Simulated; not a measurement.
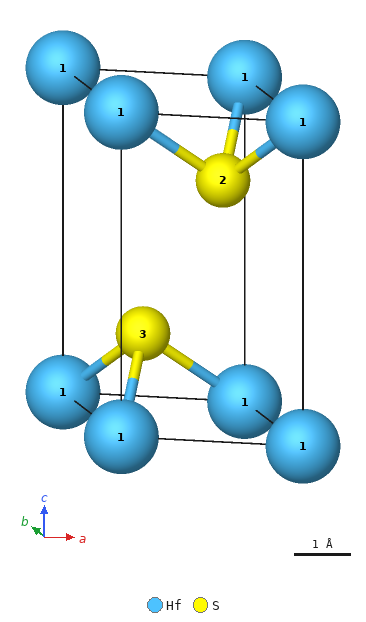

Figure 1. The input geometry (ball-and-stick view of the cell of the calculation, seen slightly off an axis; atoms are numbered from 1 in the order of the input). Near neighbours in the crystal (not all of them lie inside the picture): Hf has 6 S at 2.40 Å; S has 3 Hf at 2.40 Å.

# HfS$_{2}$: single-point calculation

The run: single-point calculation of HfS$_{2}$ (P-3m1, 3 atoms in the cell). Method and program: DFT, PBE, dispersion d3bj, plane waves, PAW.

The structure derives from a Materials Project entry.

Input:
```yaml
crystal:
  lattice:
    - [3.3484910456, 0.0, 0.0]
    - [-1.6742455228, 2.8998783098, 0.0]
    - [0.0, 0.0, 6.05556247]
  atoms:
    - { symbol: Hf, position: [0.0, 0.0, 0.0] }
    - { symbol: S, position: [0.6666666667, 0.3333333333, 0.76395205] }
    - { symbol: S, position: [0.3333333333, 0.6666666667, 0.23604795] }
basis:
  ecutwfc: 420
kpoints:
  mp_grid: { grid: [12, 12, 6] }
hamiltonian:
  xc: pbe
  dispersion: d3bj
scf:
  max_iter: 80
output:
  forces: true
  eigenvalues: true
  stress: true
```

Run on 1 thread of AMD EPYC (Zen 3), 32 GiB of memory available, shared host.

Launch command:
```bash
dft run input.yaml --threads 1 --pin off --max-ram 2560MiB --backend cpu --events-out ev --progress --plain --runs-dir out
```

Output:
```
Error: YAML parse error: `scf.occupations.method` is required: fixed only where the cell keeps a band gap throughout the run, explicit beside scf.occupations.values (under evaluate: without them), else a smearing such as fermi_dirac (scf.occupations.width is optional; its entry in the input reference gives the default)
```

What the run reported:

| quantity | value |
| --- | --- |
| outcome | refused by the program |
| space group (tolerance 0.01 Å) | P-3m1 (164) |

This input holds a deliberate fault: no occupation method (`scf.occupations`). The program refused the input: “YAML parse error: `scf.occupations.method` is required: fixed only where the cell keeps a band gap throughout the run, explicit beside scf.occupations.values (under evaluate: without them), else a smearing such as fermi_dirac (scf.occupations.width is optional; its entry in the input reference gives the default)”

The run behind this (3 atoms in its input) lasted 0.04 s of wall time on one thread of AMD EPYC 7R43 (Zen 3). The machine was shared, and the program was a development build.
